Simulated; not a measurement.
## Electronic structure of Li4Ag4CO (slab) in real space

```xyz
10
Lattice="4.3952 0.0000 0.0000 -0.4613 4.3710 0.0000 0.0000 0.0000 23.4246" Properties=species:S:1:pos:R:3 pbc="T T T"
Li   -0.2307    2.1855    4.0000
Ag    2.1976    0.0000    4.0000
Li    0.0000    0.0000    5.6334
Ag    1.9670    2.1855    5.6334
Li    2.1976    0.0000    7.2534
Ag   -0.2307    2.1855    7.3153
Li    1.9670    2.1855    9.0747
Ag    0.0000    0.0000    8.9445
O     2.9505    3.2782   11.7746
C     2.9505    3.2782   12.9245
```

Not relaxed (largest force component 1.4 eV/Å).

These are results of DFT PBE+D3(BJ), scalar-relativistic, plane waves, PAW, not measurements.

The density is the valence pseudo-density of a PAW calculation; it isn't the true density close to the nuclei.

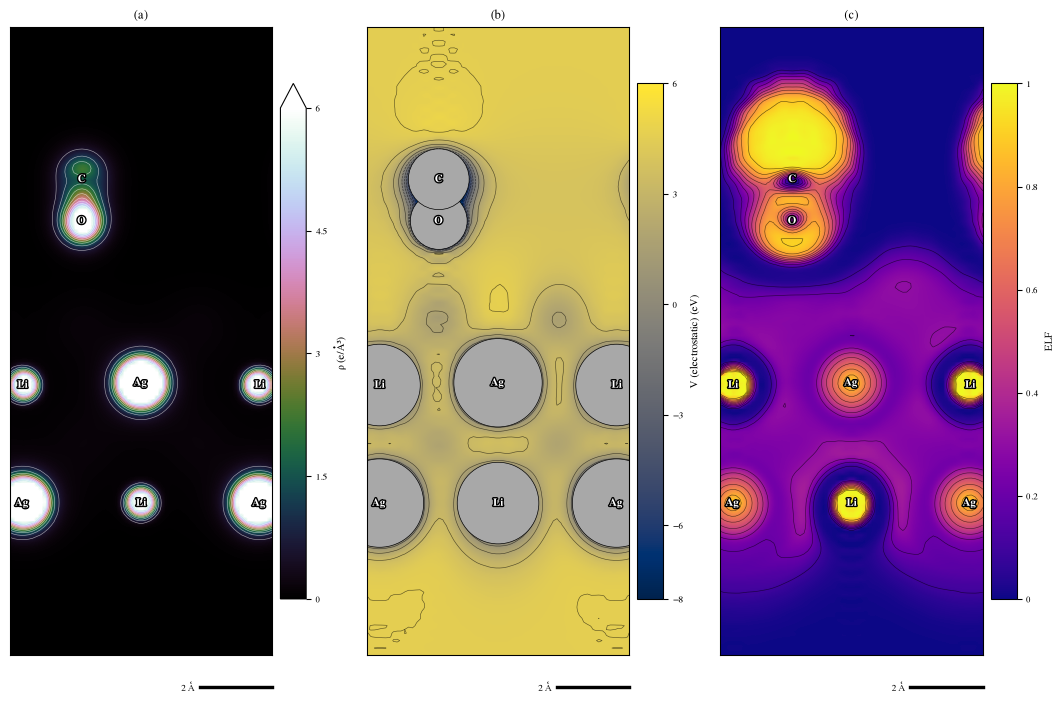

Figure 1. (a) valence pseudo-density; (b) electrostatic potential energy of an electron; (c) ELF on the (110) plane of the calculation cell, a cut from vacuum to vacuum. Grey discs cover the atomic cores in the potential map.

What does the map show?

Answer. The section cuts through Li, Ag, O and C sites.
C–O (1.15 Å): ρ at the midpoint is about 4 e/Å³; the ELF peaks at about 0.85 between the atoms.
The density dies away to nearly zero in the vacuum.
The features right at Li and Ag lie inside the PAW spheres, where the map follows smoothed inner orbitals and isn't to be read closely.

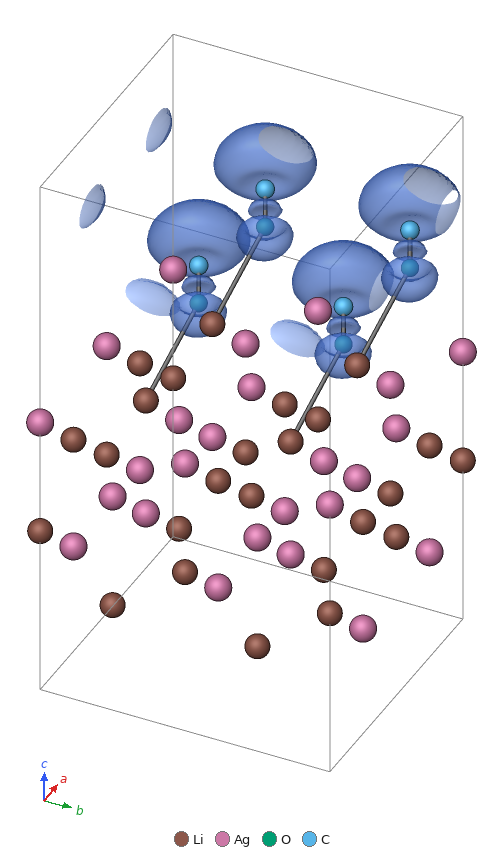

Figure 2. Isosurface of the ELF at 0.8 (blue), seen at an oblique angle. Only the valence region is drawn (cores and ρ < 0.01 e/Å³ removed). Sticks mark near contacts.

Describe the localisation domains.

Answer. The ELF exceeds this value in one region between bonded C–O atoms, one lobe on C, pointing away from the bonds (lone pairs) and one lobe on O, pointing away from the bonds (lone pairs, which may merge into one lobe), counted in one cell of 10 atoms. Counts are for one cell; the picture repeats the cell along the surface. Profiles from the grid: Li–Ag (2.73 Å): the ELF is about 0.30 at the midpoint; no localised pair shows between them.

Does the calculation give a band gap?

Answer. It has no gap at the Fermi level at this level of theory.

Time and hardware: the PBE+D3(BJ) single point behind this (10 atoms in its input) took 93 s of wall time on one thread of Arm Neoverse V1, with a peak memory of 0.73 GiB. The command was `dft run input.yaml --threads 1 --pin off --max-ram 3072MiB --backend cpu --events-out ev --progress --plain --runs-dir out`. The host was shared, and the program was a development build.
